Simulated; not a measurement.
The compound is TiSeS (space group P3m1, No. 156), taken as coordinates from a relaxation with DFT PBEsol, scalar-relativistic, plane waves, PAW.

```cif
data_structure
_symmetry_space_group_name_H-M 'P3m1'
_symmetry_Int_Tables_number 156
_cell_length_a 3.4072
_cell_length_b 3.4072
_cell_length_c 5.8768
_cell_angle_alpha 90.000
_cell_angle_beta 90.000
_cell_angle_gamma 120.000
_cell_volume 59.08
loop_
_atom_site_label
_atom_site_type_symbol
_atom_site_symmetry_multiplicity
_atom_site_Wyckoff_symbol
_atom_site_fract_x
_atom_site_fract_y
_atom_site_fract_z
_atom_site_occupancy
Ti1 Ti 1 b 0.33333 0.66667 0.98492 1
Se1 Se 1 c 0.66667 0.33333 0.26064 1
S1 S 1 a 0.00000 0.00000 0.75444 1
```

Describe how the polyhedra about Ti are linked (bonds: S–Ti below 2.7 Å and Se–Ti below 2.9 Å).

Ti: TiSe3S3 octahedron, sharing edges with six neighbours.

They form layers of edge-sharing octahedra parallel to (001).

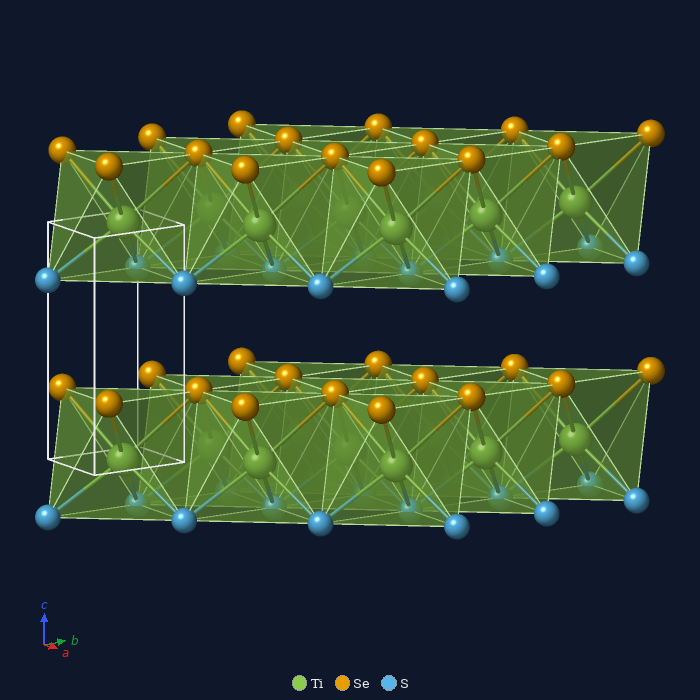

Polyhedra are drawn about Ti (bonds: S–Ti below 2.7 Å and Se–Ti below 2.9 Å); other atoms are plain spheres.

Run time: a run of the PBEsol cell relaxation behind this (3 atoms in its input) took 2.6 min of wall time on one thread (processor not recorded). The program was a development build.
